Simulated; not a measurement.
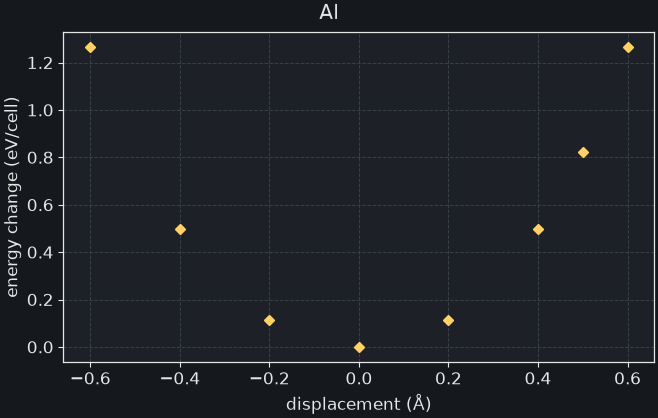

Plotted: energy change against displacement for Al, space group P6_3/mmc (No. 194).

The given structure:
```xyz
8
Lattice="1.4040 -2.4319 -4.6891 1.4040 -2.4319 4.6891 -5.6162 0.0000 0.0000" Properties=species:S:1:pos:R:3 pbc="T T T"
Al    1.4040   -4.0531   -1.1723
Al    0.0000   -1.6212   -1.1723
Al   -1.4040   -4.0531   -1.1723
Al   -2.8081   -1.6212   -1.1723
Al   -1.4040   -0.8106    1.1723
Al    0.0000   -3.2425    1.1723
Al   -4.2121   -0.8106    1.1723
Al   -2.8081   -3.2425    1.1723
```

How it was computed, with an electronic-structure code: one atom of a crystal moved along a line, all else fixed, by plane-wave density functional theory with PAW datasets, free energies less that of the undisturbed cell; scalar-relativistic. Level: r2SCAN, no spin polarisation.

```tsv
setting	value
wave cutoff	500 eV
k mesh	14×14×14
occupations	Gaussian
smearing width	0.15 eV
k shift	(0, 0, 0) (mesh steps)
start	relaxed
moved atom	1
direction	(-0.5, 0.866, 0) (Cartesian unit vector)
```

The points at displacement −0.4, 0.2 and 0.6 follow from computed ones by symmetry.

### Does the undistorted structure sit at the bottom of the curve?

Yes: the energy rises on both sides of the starting structure, which is therefore a minimum along this path.

### What does the calculation give for the harmonic force constant k (E = k x²/2 near the start)?

5.63 eV/Å².

Run times: 5 of the runs behind this (r2SCAN single point; inputs of 8 atoms) took 2.6 to 5 min of wall time each (median 4.1 min), on 1 to 2 threads of Intel Xeon at 2.5 GHz (Skylake/Cascade Lake) or Intel Xeon at 2.7 GHz. Launch command of the longest: `dft run input.yaml --threads 1 --pin off --max-ram 2560MiB --backend cpu --events-out ev --progress --plain --runs-dir out`. The hosts were shared, and the program was a development build.
